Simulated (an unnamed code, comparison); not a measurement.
System: RuB₂ (orthorhombic), space group Pmmn (No. 59).

How it was computed, with the unnamed code: density functional and related methods for the ideal system with static nuclei, beside a published experiment.

The measurement: powder XRD, Rietveld; polycrystalline powder.

Settings: LDA: 420 eV, k mesh 12×8×10, own relaxed cell; PBEsol: 420 eV, k mesh 12×8×10, own relaxed cell; r2SCAN: 500 eV, k mesh 12×8×10, own relaxed cell.

Describe the result: the lattice constant a (Pmmn, standard setting) by several levels of theory beside the measured value. The cases: LDA; PBEsol; r2SCAN.

The measured value is 2.8657 ± 0.0003 Å. Nearest: r2SCAN. From nearest to farthest: r2SCAN 2.872 (+0.2 %); PBEsol 2.854 (−0.4 %); LDA 2.835 (−1.1 %) (values in Å). The measurement lies within the span of the levels.

```
  source  lattice constant (Å)
     LDA                 2.835
  PBEsol                 2.854
  r2SCAN                 2.872
measured                 2.866
```

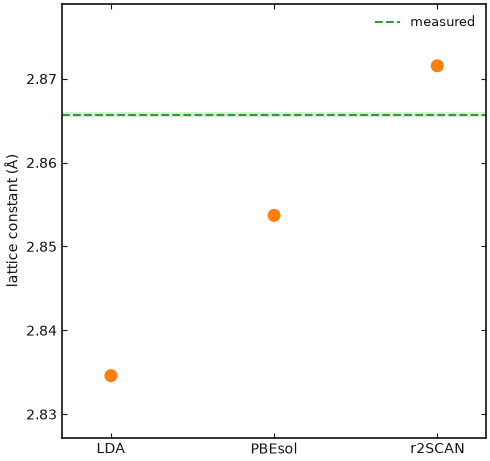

Note: about the measurement and the calculation: same cell edge; the paper's b is a in the standard setting, matched by axis and size.

Notes kept with the whole set of runs made for this paper; some concern runs or levels that aren't shown here:
- Plain PBE (with or without D3, U or spin-orbit coupling) is not among the levels shown.

Run times: 8 of the runs behind this (unnamed code; inputs of 6 atoms) took 2.1 s to 44 min of wall time each (median 2.8 min), on 2 to 4 threads of Arm Neoverse V2 or Intel Xeon at 2.5 GHz (Skylake/Cascade Lake). Of these: r2SCAN single point, 2.1 s on 4 threads; LDA elastic-constant run, 44 min on 2 threads. The times give a sense of scale, and aren't a controlled comparison. The hosts were shared, so the times are rough. The unnamed code was a development build.
